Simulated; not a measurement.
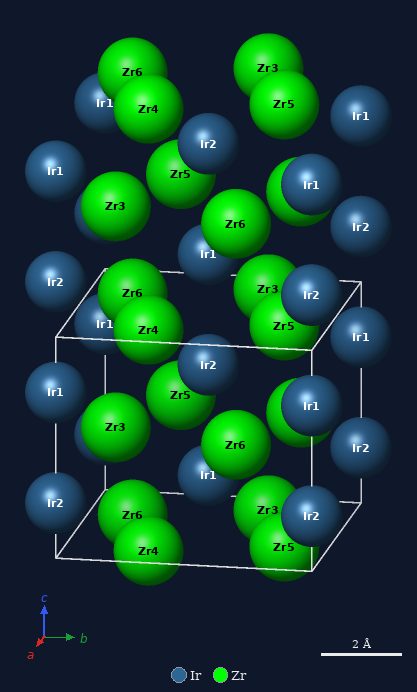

Reference structure: solid Zr$_{2}$Ir (built on the Zr2Ir-type type). The picture is a spheres-only view of the conventional cell (2 times the calculation's cell), repeated 1 × 1 × 2 with one cell outlined, seen slightly off an axis. Lengths and directions refer to the drawn axes.

Method: DFT PBE, scalar-relativistic, plane waves, PAW. Set-up: plane-wave cutoff 420 eV; k-point mesh 8 × 8 × 8; occupations gaussian; smearing width 0.05 eV; no spin polarisation.

The variant: The cell is strained by −1.0 % along b and none across it (volume −1.0 %), the atoms keeping their fractional coordinates. No relaxation follows.

What does the calculation give for the changed structure?

The energy rises by 1.2 meV per atom. Pressure: 0.0 GPa before, 1.6 GPa after. The principal stresses (compression positive) are 1.9 GPa along b, 1.8 GPa along a, 1.1 GPa along c. The largest forces, 0.041 eV/Å, act on Zr3, Zr4, Zr5 and Zr6. It is metallic before and after. Some distances before and after: Ir–Zr 2.815 → 2.798 to 2.810 Å, Zr–Zr 3.156 → 3.141 Å. The space group (tolerance 0.01 Å) goes from I4/mcm (No. 140) to Ibam (No. 72).

Wall times with 6 atoms in the input: PBE single point, 6.4 s; PBE cell relaxation, 30 s. They ran on 4 threads of Arm Neoverse V2. Launch command: `dft run input.yaml --threads 4 --pin off --max-ram 7168MiB --backend cpu --events-out ev --progress --plain --runs-dir out`. This isn't a like-for-like benchmark. The hosts were shared, and the program was a development build.
